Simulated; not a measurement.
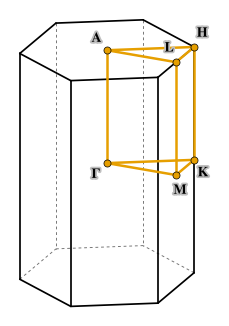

The figure shows the first Brillouin zone with its special points and a band path. Crystal: CeMgPt, the end point of a relaxation with DFT, PAW plane waves, r2scan. Geometry calculated from the standardised cell; symmetry tolerance 0.002 Å.

Labels and path follow the convention of Hinuma et al. (2017), as computed by seekpath.

Which Bravais lattice has this zone?

Answer. A primitive hexagonal lattice (hP; extended symbol hP2). The zone is a hexagonal prism in its combinatorial type: 8 faces (6 with 4 edges, 2 with 6 edges), 18 edges, 12 vertices.

In which order does the conventional band path visit the special points?

Answer. Γ–M–K–Γ–A–L–H–A | L–M | H–K

Time and hardware: the run behind this (9 atoms in its input) took 9.1 min (wall time) on 2 threads of Arm Neoverse V2, with a peak memory of 1.2 GiB. The host was shared, and the program was a development build.
